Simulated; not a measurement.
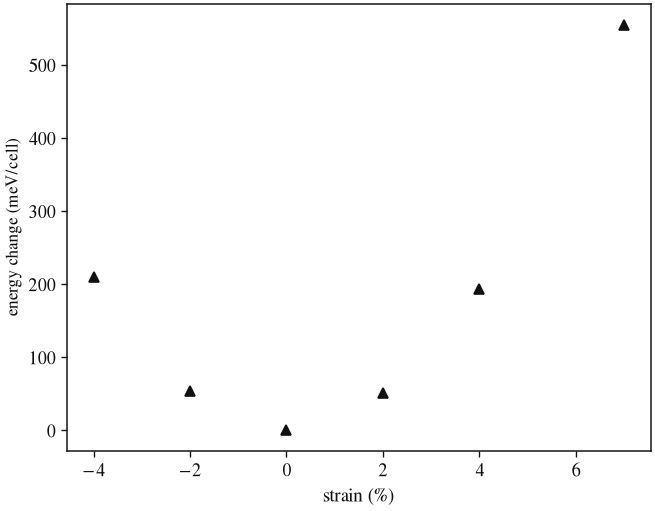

The picture above shows the energy change against strain.

How it was computed, with an electronic-structure code: a free-standing sheet under strain in its plane, atoms relaxed at each strain, energy counts from the given unstrained cell, stress is positive in compression, the sheet is isolated along c, plane waves with PAW datasets, Γ-centred k mesh. Level: PBE with D3(BJ), no spin polarisation.

Q: For which of these solids was it computed?
A. Ti₂NCl₂, P-3m1 (No. 164), strain kind biaxial
B. BN, P-6m2 (No. 187), strain kind along y
C. As, P-3m1 (No. 164), strain kind along y

A: A, Ti₂NCl₂: energy change from 0 meV/cell to 555 meV/cell. The others give: As, energy change from 0.00 meV/cell to 43.37 meV/cell; BN, energy change from 0 meV/cell to 114 meV/cell.

For As, limits of the calculation: odd k mesh can miss points on the zone edge.

For BN, limits of the calculation: gap smaller between mesh points; xc potential rough in thin density.

For Ti₂NCl₂, limits of the calculation: no spin polarisation, a magnetic state may lie lower; xc potential rough in thin density.

Time and hardware: 14 timed runs behind this (inputs of 2 to 5 atoms) took 21 to 40 s of wall time each (median 31 s), on 1 to 4 threads of Arm Neoverse N1 (where recorded). Some hosts were shared with other jobs. The program was a development build.
